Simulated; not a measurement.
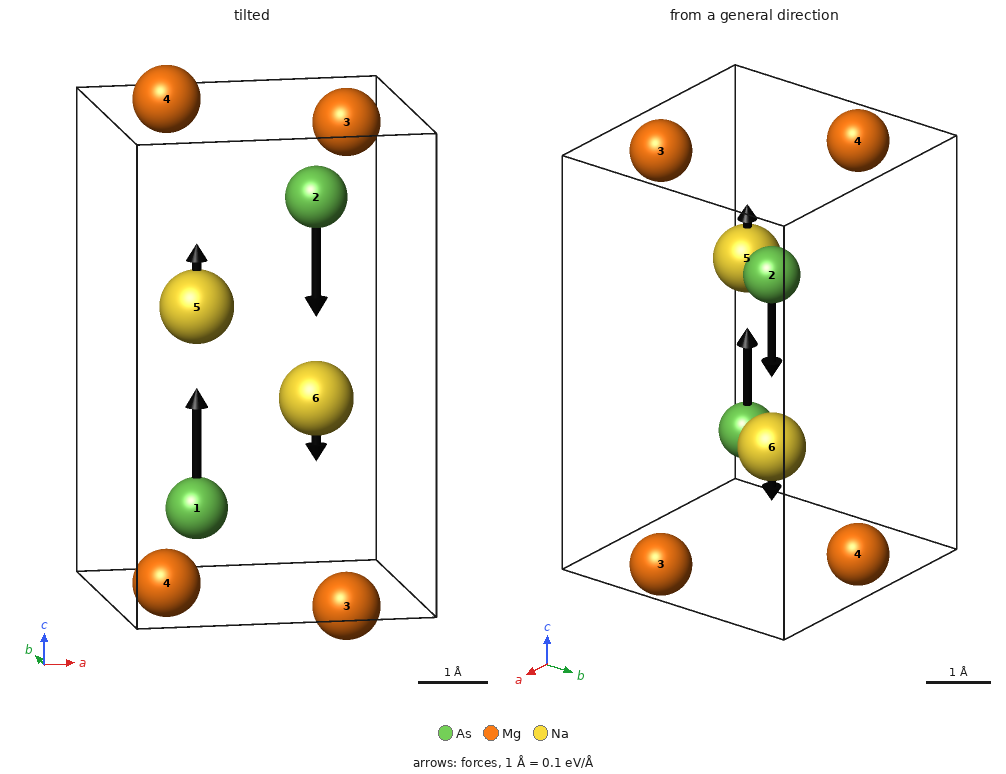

Crystal structure, spheres-only style, seen slightly off an axis and from a general direction. Atoms at the boundary of the simulation cell (the box) are drawn once for each face, edge or corner they touch. The arrows are the computed forces on the atoms.

System: NaMgAs. Run with an electronic-structure code, DFT, PAW plane waves, PBE and these settings: a cutoff energy of 420 eV, a 6×6×4 sampling of the Brillouin zone, Fermi-Dirac smearing of 0.1 eV, no spin polarisation.

**Could this be the end point of a relaxation?**

No. The atoms still feel forces of up to about 0.14 eV/Å, above a usual threshold of 0.01 to 0.03 eV/Å.

**Name the atom under the greatest force.**

As1 and As2, about 0.14 eV/Å.

About the cell: it is a structure as deposited in the Crystallography Open Database, scaled to 100.8 % of the listed volume, and it is unrelaxed. It went into a calculation with the program.

Run time: the run behind this (6 atoms in its input) took 60 s of wall time on one thread (processor not recorded). The program was a development build.
